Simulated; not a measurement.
## Run report: C8H, geometry relaxation (part 2 of 3)

C8H (slab, 9 atoms in the cell); DFT PBEsol, scalar-relativistic, plane waves, PAW, no spin polarisation; cutoff 420 eV, 12×4×1 k-mesh, Gaussian smearing of 0.1 eV. The structure derives from a Materials Project entry. The input holds or restrains some coordinates. Forces given for the steps count only the free coordinates. It belongs to a series of runs on one base structure; here: H put at a top C site.

Geometry of the input (Å; fractional positions):
```
2.4588  0.0000  0.0000
0.0000  8.5229  0.0000
0.0000  0.0000  26.0980
C  0.0000  0.0000  0.3257
C  0.5000  0.0000  0.3529
C  0.5000  0.0000  0.4073
C  0.0000  0.0000  0.4345
C  0.0000  0.0000  0.4894
C  0.5000  0.0000  0.5160
C  0.5000  0.0000  0.5724
C  0.0000  0.0000  0.5961
H  0.0000  0.0000  0.6375
```

What the program printed, continued
```
SCF iter   1: F=—  HF=-1985.352686 eV  |F-HF|=—  |Δ(HF+E_count)|=         —  Δρ=7.69e-4  dr2=6.97e-3  ethr=1.17e-4  p=0.262 e·Å  D=8.65e-2 V/Å  ΔV_dip=-2.26 eV  dr2_dipole=1.43e-3  V_vac-E_F(+/−)=3.80/6.06 eV  ⟨swp⟩=2.4  Hψ=1283  notcnv=0  defer=55
efield: sawtooth ramp at fractional position 0.9616 (handed on by an earlier solve), width 0.0400; the density the first Hamiltonian is built on has a dipole p = 0.262 e·Å; the dipole correction subtracts the counter field D = 8.65e-2 V/Å, which shifts the + side's vacuum level by -2.26 eV against the − side's; the planar-averaged density in the ramp window peaks in size at 6.7e-7 e/Å³
preconditioner: auto → LDOS  [metal: Δε(μ)=0.084 eV  Ē_g=13.403 eV  σ=0.100 eV  W_gap=0.45  n_scr=54 (ndim 8)  ℏωp=9.1 eV  f_vac=0.795  D(μ)=7.27/eV (n_scr^D=40)  β→1.0]
SCF iter   2: F=—  HF=-1985.351969 eV  |F-HF|=—  |Δ(HF+E_count)|=   7.17e-4  Δρ=2.37e-4  dr2=2.94e-4  ethr=2.11e-5  p=0.262 e·Å  D=8.66e-2 V/Å  ΔV_dip=-2.26 eV  dr2_dipole=5.14e-6  V_vac-E_F(+/−)=3.80/6.06 eV  ⟨swp⟩=1.9  Hψ=893  notcnv=0  defer=77
SCF iter   3: F=—  HF=-1985.352220 eV  |F-HF|=—  |Δ(HF+E_count)|=   2.51e-4  Δρ=9.92e-5  dr2=1.02e-4  ethr=8.91e-7  p=0.261 e·Å  D=8.62e-2 V/Å  ΔV_dip=-2.25 eV  dr2_dipole=1.01e-5  V_vac-E_F(+/−)=3.81/6.06 eV  ⟨swp⟩=2.0  Hψ=892  notcnv=0  defer=77
SCF iter   4: F=—  HF=-1985.352226 eV  |F-HF|=—  |Δ(HF+E_count)|=   5.73e-6  Δρ=2.71e-5  dr2=9.00e-6  ethr=3.10e-7  p=0.261 e·Å  D=8.62e-2 V/Å  ΔV_dip=-2.25 eV  dr2_dipole=1.40e-7  V_vac-E_F(+/−)=3.80/6.06 eV  ⟨swp⟩=2.4  Hψ=708  notcnv=0  defer=77
SCF iter   5: F=—  HF=-1985.352198 eV  |F-HF|=—  |Δ(HF+E_count)|=   2.77e-5  Δρ=1.42e-5  dr2=2.30e-6  ethr=2.73e-8  p=0.261 e·Å  D=8.63e-2 V/Å  ΔV_dip=-2.25 eV  dr2_dipole=3.56e-8  V_vac-E_F(+/−)=3.80/6.06 eV  ⟨swp⟩=2.5  Hψ=697  notcnv=0  defer=72
SCF iter   6: F=—  HF=-1985.352200 eV  |F-HF|=—  |Δ(HF+E_count)|=   2.16e-6  Δρ=6.93e-6  dr2=5.06e-7  ethr=6.96e-9  p=0.261 e·Å  D=8.63e-2 V/Å  ΔV_dip=-2.25 eV  dr2_dipole=7.99e-9  V_vac-E_F(+/−)=3.80/6.06 eV  ⟨swp⟩=1.8  Hψ=614  notcnv=0  defer=72
SCF iter   7: F=—  HF=-1985.352201 eV  |F-HF|=—  |Δ(HF+E_count)|=   3.27e-7  Δρ=3.55e-6  dr2=1.36e-7  ethr=1.53e-9  p=0.261 e·Å  D=8.63e-2 V/Å  ΔV_dip=-2.25 eV  dr2_dipole=4.04e-9  V_vac-E_F(+/−)=3.80/6.06 eV  ⟨swp⟩=2.6  Hψ=742  notcnv=0  defer=72
iter 8 did not close the SCF: its close was put off until two iterations running show no level that it waits for move by more than its bar (scf_convergence_deferred on its scf_iter line)
SCF iter   8: F=-1985.352201 eV  HF=-1985.352201 eV  |F-HF|=1.22e-7  |Δ(HF+E_count)|=   1.54e-7  Δρ=2.22e-6  dr2=4.18e-8  ethr=3.03e-10  p=0.261 e·Å  D=8.63e-2 V/Å  ΔV_dip=-2.25 eV  dr2_dipole=1.03e-9  V_vac-E_F(+/−)=3.80/6.06 eV  ⟨swp⟩=16.3  Hψ=4304  notcnv=0
iter 9 did not close the SCF: its close was put off until two iterations running show no level that it waits for move by more than its bar (scf_convergence_deferred on its scf_iter line)
SCF iter   9: F=-1985.352201 eV  HF=-1985.352201 eV  |F-HF|=1.06e-7  |Δ(HF+E_count)|=   2.42e-8  Δρ=1.56e-6  dr2=2.40e-8  ethr=1.27e-10  p=0.261 e·Å  D=8.63e-2 V/Å  ΔV_dip=-2.25 eV  dr2_dipole=2.37e-9  V_vac-E_F(+/−)=3.80/6.06 eV  ⟨swp⟩=9.2  Hψ=3723  notcnv=0
SCF iter  10: F=-1985.352201 eV  HF=-1985.352201 eV  |F-HF|=4.14e-8  |Δ(HF+E_count)|=   7.42e-8  Δρ=9.19e-7  dr2=9.65e-9  ethr=7.26e-11  p=0.261 e·Å  D=8.63e-2 V/Å  ΔV_dip=-2.25 eV  dr2_dipole=1.46e-9  V_vac-E_F(+/−)=3.80/6.06 eV  ⟨swp⟩=10.6  Hψ=3711  notcnv=0
SCF 5 converged in 10 iterations: F = -1985.352201 eV  dr2 = 9.65e-9
relax step   5: F+E_penalty+E_count = -1985.35220081 eV  Δ(F+E_penalty+E_count) = -7.460e-4 eV  max|allowed force component| = 2.841e-3 eV/Å  Δτ_max = 0.0105 Å  (10 SCF iters, accepted)
```

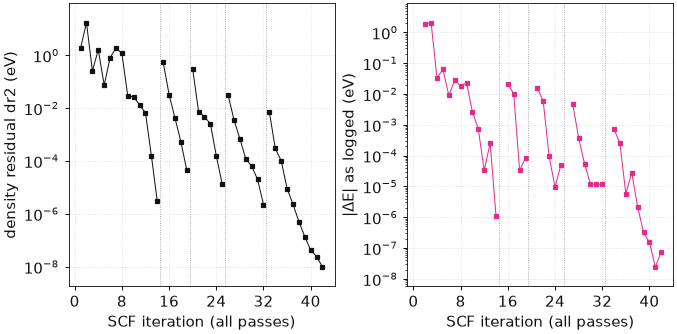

Convergence of the self-consistent field: density residual dr2 and size of the energy change against the SCF iteration. The dotted lines part the SCF passes of the relaxation: geometry steps, rejected trials and re-solves on a re-selected basis. The 5 passes take 5 to 14 iterations each, 42 in all.

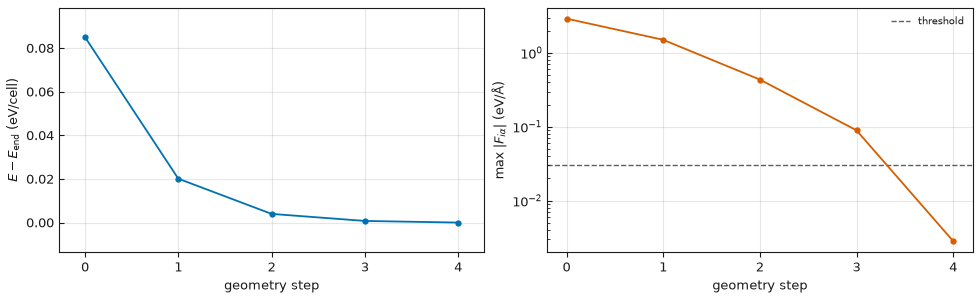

Progress of the restrained relaxation, step by step (the first geometry is step 0 here and step 1 in the log).

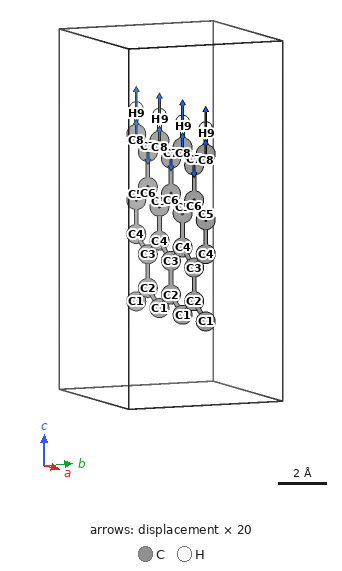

The starting structure with the displacements as blue arrows, magnified 20 times (ball-and-stick view of the 3 repeat of the cell, with the vacuum cut short, seen slightly off an axis). The energy falls by 85.0 meV per cell of the calculation in 4 geometry steps. The largest force component goes from 2.9 to 0.0028 eV/Å. The atom that moves furthest is H9 (0.048 Å). By element the largest moves are H 0.048 Å, C 0.033 Å. The cell doesn't change. Distances before and after: C6–C7 1.472 → 1.440 Å, C7–C8 1.376 → 1.404 Å, C8–H9 1.080 → 1.095 Å, C5–C6 1.412 → 1.417 Å. Among the angles that change: C7–C8–C7 126.6° → 122.2°, C6–C7–C8 116.7° → 118.9°, C7–C8–H9 116.7° → 118.9°. (Atoms are counted from 1 in the order of the input.)

```
WARN: The output density's exchange-correlation potential varies sharply where the density is thin. Do not read a vacuum level from v_tot or v_xc, or from such a field of the output density. On a cell that repeats whose density bears no net charge and no dipole along the vacuum's axis use v_es (v_loc + v_h of the components); under efield.dipole_correction with no amplitude use v_es + v_field, which holds any external_charges[].barrier, or the levels of the report's work_function block, which leave it out; under a non-zero efield.amplitude the vacuum is tilted and has no level; on a cell that repeats and bears such a dipole with no correction it is tilted too, and efield.dipole_correction with no amplitude gives each side of its ramp a level where efield: is served; in a cell that repeats whose density bears a net charge (total_charge, or a fill off its count) it is curved and has none; of a slab under crystal.periodic whose density bears no net charge use v_es, which has a level on each side, short of where the two are joined; of another it falls or rises all the way out and has none; of a slab beside external_charges read slab_vacuum_level instead, which it has where they leave it neutral. The grid or the basis barely resolves most such structure, and the values can differ between equally converged runs; as a rule a tighter scf.convergence.dr2_threshold does not remove it. Where the density itself ripples (under the LDA too) a higher basis.ecutwfc lessens it. The files hold the spikes' plane waves up to the density's cutoff. Files: v_tot_of_output_density and the like, and their columns of v_z.tsv (output.write_potential); v_xc_of_output_density and the like, and their columns of v_comp_z.tsv (output.write_potential_components). Measured: with its Gaussian average of σ = 0.25 Å subtracted twice, the exchange-correlation potential is over 0.1 eV at 1494 of the grid points where the equally averaged density (valence and model cores) is under 1e-3 e/Å³, and 0.951 eV at the most among them, at an averaged density of 6.7e-6 e/Å³. The input density's (outcome.potential() and, of a run that writes arrays, v_tot and v_xc) is over 0.1 eV, so measured, at 1427 points of its own thin density, 0.770 eV at the most. See output.write_potential in the manual, Limitations
SCF converged after 10 iterations
Free energy (F): -1985.352201 eV
Harris-Foulkes:  -1985.352201 eV  (|F-HF|=4.14e-8)
Internal energy: -1985.315864 eV  (E = F + TS)
E sigma→0 (E₀):  -1985.334033 eV
Entropy (-TS):   -0.036336 eV (-4.037 meV/atom)
Fermi energy:    -3.338072 eV
Dipole field:    D = 0.086244 V/Å  (p = 0.260667 e·Å, saw-weighted, corrected)
Work function:   Φ+ = 3.8041 eV   Φ− = 6.0549 eV
Levels:          The Fermi level and band energies are counted from a zero that moves with the ramp; work functions are not
--- Per-component energies (eV) ---
  E_band       = -389.233199
  E_kinetic    = 732.129827
  E_local      = -13364.620238  (includes V_loc(G=0)·N_el)
  E_nonlocal   = 221.601013
  E_hartree    = 6277.889373
  E_xc         = -386.250357
  E_vxc        = -480.127481  (∫ρ·V_xc dr)
  E_paw        = -763.454232  (= ΣΔE_a)
  E_vpaw       = -55.082840  (= ΣTr[D̂ρ^β])
  E_aug_tail   = -0.001272  (compensation charges beyond the density's cutoff)
  E_efield     = 0.011240  (sawtooth field / dipole correction)
  E_vefield    = 1.092642  (∫n·V_field dr)
  E_ewald      = 5297.209979
  E_core_change = 0.168804  (= ΣΔE_core)
  E_smearing   = -0.036336  (= −TS)
  E_closure    = 0.000000  (closes the sum)
  Σ components = -1985.352201   (vs F -1985.352201, Δ=0.00e0)
--- Forces (eV/Å), atoms counted from 1 ---
  atom   1  C     -0.00000000     0.00000000     2.08336455
  atom   2  C      0.00000000    -0.00000000    -3.09095216
  atom   3  C     -0.00000000     0.00000000     1.22703075
  atom   4  C      0.00000000    -0.00000000    -0.21799713
  atom   5  C     -0.00000000    -0.00000000     0.00120332
  atom   6  C     -0.00000000    -0.00000000     0.00105367
  atom   7  C      0.00000000     0.00000000    -0.00284069
  atom   8  C      0.00000000     0.00000000    -0.00156359
  atom   9  H     -0.00000000     0.00000000     0.00075057
  max |Σ_I F_I| component: 4.93e-5 eV/Å
--- Band table (eV; the first three rows and the last of 21) ---
  k-point 0: bands = ["-22.3294", "-21.3748", "-19.8698", "-18.0308", "-14.9554", "-12.3385", "-10.4317", "-9.5144", "-9.3739", "-9.2860", "-8.4642", "-7.8157", "-7.3574", "-7.0847", "-6.4013", "-6.1953", "-3.2866", "-0.4083", "0.0191", "0.4744", "1.0491", "1.4072", "1.5049", "2.2042", "2.2662", "2.4640"]
  k-point 1: bands = ["-22.3294", "-21.3748", "-19.8698", "-18.0308", "-14.9554", "-12.3385", "-10.4318", "-9.5143", "-9.3741", "-9.2860", "-8.4642", "-7.8159", "-7.3574", "-7.0846", "-6.4014", "-6.1952", "-3.2862", "-0.4191", "0.1446", "0.6338", "1.1177", "1.1846", "1.6865", "1.9535", "2.0418", "2.3627"]
  k-point 2: bands = ["-22.3294", "-21.3748", "-19.8698", "-18.0308", "-14.9554", "-12.3384", "-10.4320", "-9.5143", "-9.3742", "-9.2862", "-8.4642", "-7.8160", "-7.3574", "-7.0846", "-6.4015", "-6.1952", "-3.2858", "-0.4279", "0.3542", "0.7191", "1.1454", "1.2833", "1.5365", "1.5565", "2.1445", "2.1552"]
  k-point 20: bands = ["-18.0732", "-18.0353", "-17.4647", "-16.7399", "-15.6913", "-15.5277", "-14.1186", "-14.1105", "-11.2075", "-11.0654", "-10.0051", "-9.5761", "-5.6972", "-5.6710", "-5.4502", "-3.6551", "-3.3829", "-2.4724", "-1.1189", "-0.8123", "-0.4288", "4.0149", "4.5487", "5.6295", "6.2956", "6.7235"]
--- Relaxed structure (5 steps of the walk, 5 accepted, 0 SCFs on fresh bases) ---
  F+E_penalty+E_count = -1985.35220081 eV   max|allowed force component| = 2.841e-3 eV/Å
  atoms:
    - { symbol: C, position: [0.0, 0.0, 0.3256956467] }
    - { symbol: C, position: [0.49999999999999994, 0.0, 0.35289309039999994] }
    - { symbol: C, position: [0.49999999999999994, 0.0, 0.4072879777] }
    - { symbol: C, position: [0.0, 0.0, 0.43448542139999996] }
    - { symbol: C, position: [9.781580170981409e-20, -1.8797917287308102e-35, 0.4892418178372825] }
    - { symbol: C, position: [0.49999999999999994, 2.0061537064329685e-35, 0.5162144092054204] }
    - { symbol: C, position: [0.49999999999999994, -1.1920692591718156e-34, 0.5713924562666922] }
    - { symbol: C, position: [-7.343500470420653e-19, 1.4112496338337998e-34, 0.5973957728458427] }
    - { symbol: H, position: [-1.082660199472907e-18, 2.0806205654686484e-34, 0.6393694379576161] }
```

Trajectory as extended XYZ (Å, eV, eV/Å), 5 frames, from step=1 to step=5
```
9
Lattice="2.4588 0.0000 0.0000 0.0000 8.5229 0.0000 0.0000 0.0000 26.0980" Properties=species:S:1:pos:R:3:forces:R:3 step=1 energy=-1985.26719
C     0.0000    0.0000    8.5000    0.0000   0.0000   2.1114
C     1.2294    0.0000    9.2098    0.0000   0.0000  -3.1381
C     1.2294    0.0000   10.6294    0.0000   0.0000   1.2720
C     0.0000    0.0000   11.3392    0.0000   0.0000  -0.1864
C     0.0000    0.0000   12.7726    0.0000   0.0000  -0.3104
C     1.2294    0.0000   13.4675    0.0000   0.0000   0.8873
C     1.2294    0.0000   14.9397    0.0000   0.0000  -2.9080
C     0.0000    0.0000   15.5583    0.0000   0.0000   1.5918
H     0.0000    0.0000   16.6383    0.0000   0.0000   0.6808
9
Lattice="2.4588 0.0000 0.0000 0.0000 8.5229 0.0000 0.0000 0.0000 26.0980" Properties=species:S:1:pos:R:3:forces:R:3 step=2 energy=-1985.33208
C     0.0000    0.0000    8.5000    0.0000   0.0000   2.0962
C     1.2294    0.0000    9.2098    0.0000   0.0000  -3.1153
C     1.2294    0.0000   10.6294    0.0000   0.0000   1.2577
C     0.0000    0.0000   11.3392    0.0000   0.0000  -0.1750
C     0.0000    0.0000   12.7714    0.0000   0.0000  -0.1829
C     1.2294    0.0000   13.4703    0.0000   0.0000   0.5654
C     1.2294    0.0000   14.9292    0.0000   0.0000  -1.5030
C     0.0000    0.0000   15.5789    0.0000   0.0000   0.9149
H     0.0000    0.0000   16.6723    0.0000   0.0000   0.1417
9
Lattice="2.4588 0.0000 0.0000 0.0000 8.5229 0.0000 0.0000 0.0000 26.0980" Properties=species:S:1:pos:R:3:forces:R:3 step=3 energy=-1985.34823
C     0.0000    0.0000    8.5000    0.0000   0.0000   2.0839
C     1.2294    0.0000    9.2098    0.0000   0.0000  -3.0861
C     1.2294    0.0000   10.6294    0.0000   0.0000   1.2064
C     0.0000    0.0000   11.3392    0.0000   0.0000  -0.2916
C     0.0000    0.0000   12.7657    0.0000   0.0000  -0.0400
C     1.2294    0.0000   13.4687    0.0000   0.0000  -0.4132
C     1.2294    0.0000   14.8944    0.0000   0.0000   0.4356
C     0.0000    0.0000   15.5726    0.0000   0.0000   0.1184
H     0.0000    0.0000   16.6684    0.0000   0.0000  -0.0112
9
Lattice="2.4588 0.0000 0.0000 0.0000 8.5229 0.0000 0.0000 0.0000 26.0980" Properties=species:S:1:pos:R:3:forces:R:3 step=4 energy=-1985.35145
C     0.0000    0.0000    8.5000    0.0000   0.0000   2.0815
C     1.2294    0.0000    9.2098    0.0000   0.0000  -3.0898
C     1.2294    0.0000   10.6294    0.0000   0.0000   1.2350
C     0.0000    0.0000   11.3392    0.0000   0.0000  -0.1752
C     0.0000    0.0000   12.7692    0.0000   0.0000   0.0851
C     1.2294    0.0000   13.4757    0.0000   0.0000   0.0478
C     1.2294    0.0000   14.9202    0.0000   0.0000  -0.0736
C     0.0000    0.0000   15.6008    0.0000   0.0000  -0.0895
H     0.0000    0.0000   16.6968    0.0000   0.0000  -0.0220
9
Lattice="2.4588 0.0000 0.0000 0.0000 8.5229 0.0000 0.0000 0.0000 26.0980" Properties=species:S:1:pos:R:3:forces:R:3 step=5 energy=-1985.35220
C     0.0000    0.0000    8.5000    0.0000   0.0000   2.0834
C     1.2294    0.0000    9.2098    0.0000   0.0000  -3.0910
C     1.2294    0.0000   10.6294    0.0000   0.0000   1.2270
C     0.0000    0.0000   11.3392    0.0000   0.0000  -0.2180
C     0.0000    0.0000   12.7682    0.0000   0.0000   0.0012
C     1.2294    0.0000   13.4722    0.0000   0.0000   0.0011
C     1.2294    0.0000   14.9122    0.0000   0.0000  -0.0028
C     0.0000    0.0000   15.5908    0.0000   0.0000  -0.0016
H     0.0000    0.0000   16.6863    0.0000   0.0000   0.0008
```

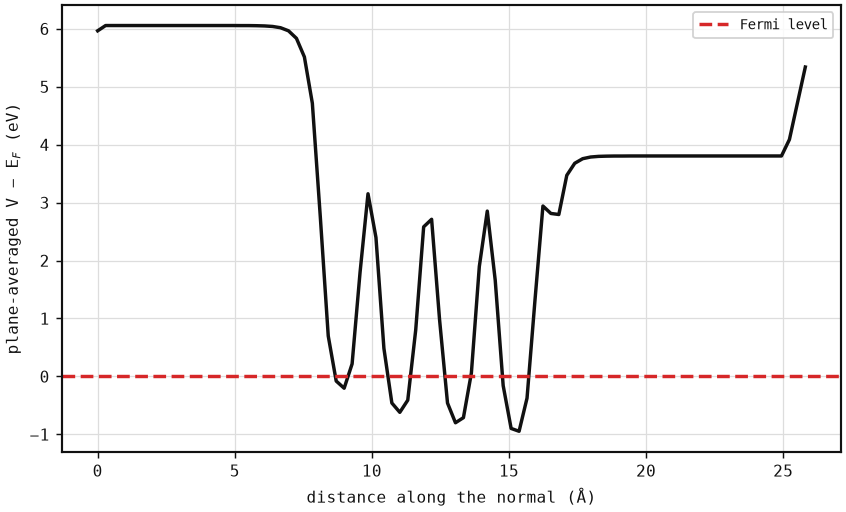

Plane average of the electrostatic potential energy of an electron across the cell, from the Fermi level. The vacuum level lies 3.80 eV above the Fermi level on the upper side and 6.05 eV on the lower.

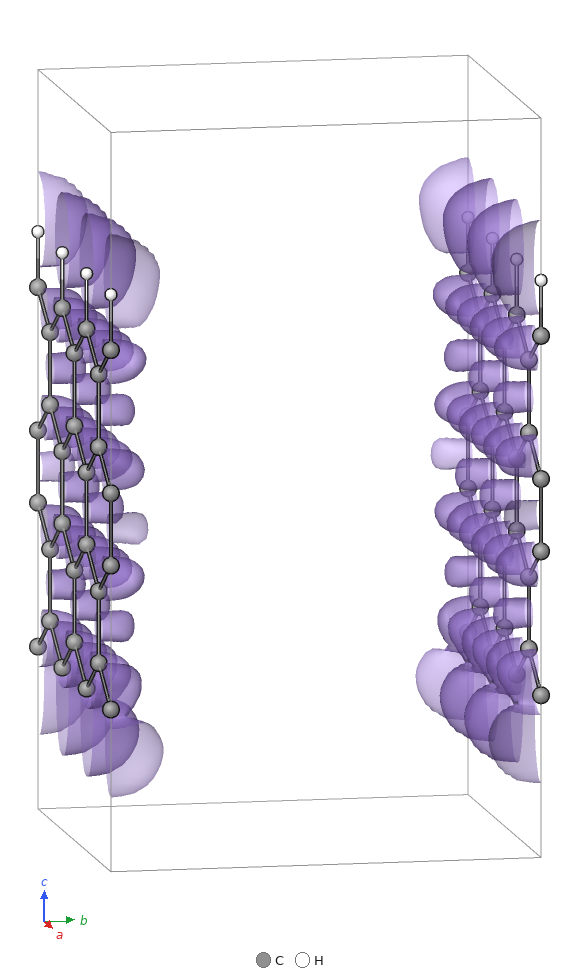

Isosurface of the electron localisation function at 0.75 (purple), seen slightly off an axis. Core shells and regions of very low density are left out. Sticks mark near contacts. Along the contacts the grid gives the following. C–H (1.10 Å): the ELF climbs to about 1 towards the hydrogen, as it does in any bond to H (a covalent bond by its length). The fields are those of the smooth PAW valence density.

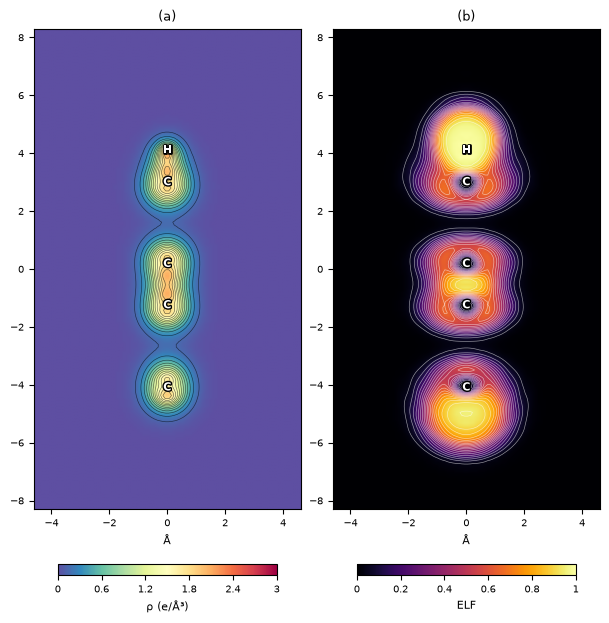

(a) valence electron density; (b) ELF on the (100) plane of the calculation cell, a cut from vacuum to vacuum. C–C (1.43 Å): ρ is about 2 e/Å³ halfway; the ELF peaks at about 0.95 between the atoms (a covalent bond). The density dies away to nearly zero in the vacuum.

Run time: the PBEsol relaxation behind this (9 atoms in its input) took 2.4 min on one thread of Intel Xeon Platinum 8488C (Sapphire Rapids), with a peak memory of 0.73 GiB. Launch command: `dft run input.yaml --threads 1 --pin off --max-ram 2560MiB --backend cpu --events-out ev --progress --plain --runs-dir out`. The host was shared, so the time is rough. The program was a development build.
